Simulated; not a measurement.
## Electronic structure of In3Ga12N16 (cell charge +1, with a compensating background) (cell with a defect) in real space

Input

```
crystal:
  lattice:
    - [-3.3035262119, 5.7218752431, 0.0]
    - [-3.3035262119, -5.7218752431, 0.0]
    - [0.0, 0.0, 10.8308181297]
  atoms:
    - { symbol: In, position: [0.4984147899, -0.0031704202, 0.9953794056] }
    - { symbol: In, position: [0.0031704202, 0.5015852101, 0.9953794056] }
    - { symbol: In, position: [0.4984147899, 0.5015852101, 0.9953794056] }
    - { symbol: Ga, position: [0.8335848679, 0.1664151321, 0.2609012025] }
    - { symbol: Ga, position: [0.3328302641, 0.1664151321, 0.2609012025] }
    - { symbol: Ga, position: [0.8335848679, 0.6671697359, 0.2609012025] }
    - { symbol: Ga, position: [0.3333333333, 0.6666666667, 0.2619986657] }
    - { symbol: Ga, position: [0.8312367146, 0.1687632854, 0.7384145703] }
    - { symbol: Ga, position: [0.3375265709, 0.1687632854, 0.7384145703] }
    - { symbol: Ga, position: [0.8312367146, 0.6624734291, 0.7384145703] }
    - { symbol: Ga, position: [0.3333333333, 0.6666666667, 0.7373782173] }
    - { symbol: Ga, position: [0.0, 0.0, 0.5003147161] }
    - { symbol: Ga, position: [0.4996126799, -0.0007746403, 0.4997241221] }
    - { symbol: Ga, position: [0.0007746403, 0.5003873201, 0.4997241221] }
    - { symbol: Ga, position: [0.4996126799, 0.5003873201, 0.4997241221] }
    - { symbol: "N", position: [0.8275517957, 0.1724482043, 0.0826825971] }
    - { symbol: "N", position: [0.3448964086, 0.1724482043, 0.0826825971] }
    - { symbol: "N", position: [0.8275517957, 0.6551035914, 0.0826825971] }
    - { symbol: "N", position: [0.3333333333, 0.6666666667, 0.0818186328] }
    - { symbol: "N", position: [0.8328344337, 0.1671655663, 0.5556773075] }
    - { symbol: "N", position: [0.3343311325, 0.1671655663, 0.5556773075] }
    - { symbol: "N", position: [0.8328344337, 0.6656688675, 0.5556773075] }
    - { symbol: "N", position: [0.3333333333, 0.6666666667, 0.5565740212] }
    - { symbol: "N", position: [0.0, 0.0, 0.3172035432] }
    - { symbol: "N", position: [0.4996475217, -0.0007049567, 0.3183324932] }
    - { symbol: "N", position: [0.0007049567, 0.5003524783, 0.3183324932] }
    - { symbol: "N", position: [0.4996475217, 0.5003524783, 0.3183324932] }
    - { symbol: "N", position: [0.0, 0.0, 0.7738942635] }
    - { symbol: "N", position: [0.4998489245, -0.000302151, 0.7954602597] }
    - { symbol: "N", position: [0.000302151, 0.5001510755, 0.7954602597] }
    - { symbol: "N", position: [0.4998489245, 0.5001510755, 0.7954602597] }
  host:
    lattice:
      - [3.3035262119, 0.0, 0.0]
      - [-1.6517631059, 2.8609376216, 0.0]
      - [0.0, 0.0, 10.8308181297]
    atoms:
      - { symbol: In, position: [0.0, 0.0, 0.9983060653] }
      - { symbol: Ga, position: [0.6666666667, 0.3333333333, 0.2591845611] }
      - { symbol: Ga, position: [0.6666666667, 0.3333333333, 0.7380415982] }
      - { symbol: Ga, position: [0.0, 0.0, 0.4984914258] }
      - { symbol: "N", position: [0.6666666667, 0.3333333333, 0.079579219] }
      - { symbol: "N", position: [0.6666666667, 0.3333333333, 0.5560907957] }
      - { symbol: "N", position: [0.0, 0.0, 0.3166178554] }
      - { symbol: "N", position: [0.0, 0.0, 0.7954894794] }
total_charge: 1
basis:
  ecutwfc: 420
  xc_grid: 2
kpoints:
  mp_grid: { grid: [3, 3, 2], shift: [0.0, 0.0, 0.5] }
hamiltonian:
  xc: pbe
scf:
  occupations: { method: gaussian, width: 0.01 }
output:
  forces: true
  stress: false
  eigenvalues: true
  charged_corrections:
    defect_position: [0.0, 0.0, 0.99830607]
    epsilon: [[12.1718, 0.0, 0.0], [0.0, 12.1718, 0.0], [0.0, 0.0, 12.6551]]
  write_density: true
  write_potential: true
  elf: true
  volumetric_format: npy
relax:
  adjacent_minimum: "off"
  f_tol: 0.025
  max_steps: 45
```

Launched as:

```sh
dft run input.yaml --threads 4 --pin off --max-ram 10240MiB --backend cpu --events-out ev --progress --plain --runs-dir out
```

The fields are those of the run's last geometry, not of the input's.

Theory: DFT PBE, scalar-relativistic, plane waves, PAW.

The density is the valence pseudo-density of a PAW calculation; it isn't the true density close to the nuclei.

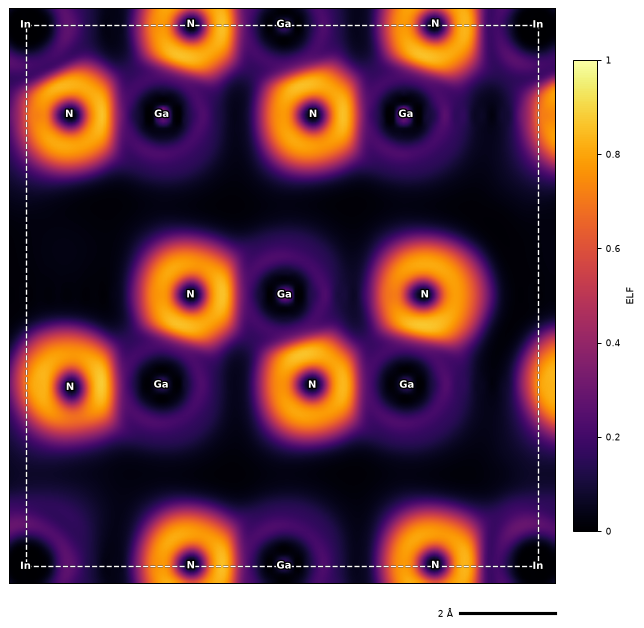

Figure 1. ELF on the (110) plane of the calculation cell.

Question: Read the bonding off the picture.

Answer: The section cuts through In, Ga and N sites. Ga–N (1.93 Å): the ELF peaks at about 0.90 in the valence shell of N, 0.6 Å from its nucleus, and is about 0.50 at the midpoint. In–N (2.10 Å): the ELF peaks at about 0.85 in the valence shell of N, 0.7 Å from its nucleus, and is about 0.25 at the midpoint: no localised pair shows between them. Ga–N (1.97 Å): the ELF peaks at about 0.85 in the valence shell of N, 0.7 Å from its nucleus, and is about 0.45 at the midpoint. In–N (2.17 Å): the ELF peaks at about 0.85 in the valence shell of N, 0.7 Å from its nucleus, and is about 0.25 at the midpoint (no localised pair shows between them). The ELF also peaks beside N, away from the bonds: lone-pair regions.

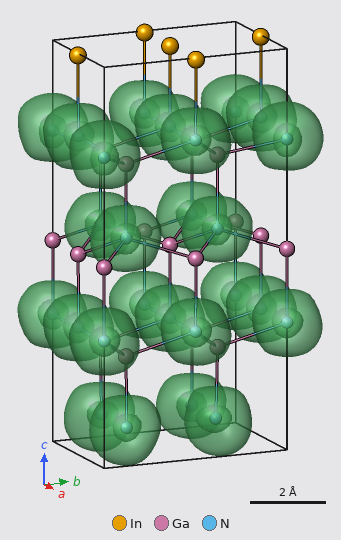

Figure 2. Isosurface of the electron localisation function at 0.65 (green), seen slightly off an axis. Only the valence region is drawn (cores and ρ < 0.01 e/Å³ removed). Sticks mark near contacts.

Question: Describe the localisation domains.

Answer: The surface consists of 16 regions wrapped around N (the valence shell of each), counted in one cell of 31 atoms. Regions shared between cells count once.

Timing: the PBE relaxation behind this (31 atoms in its input) took 24 s on 4 threads of Intel Xeon 6975P-C (Granite Rapids), with a peak memory of 1.6 GiB. The machine was shared, and the program was a development build.
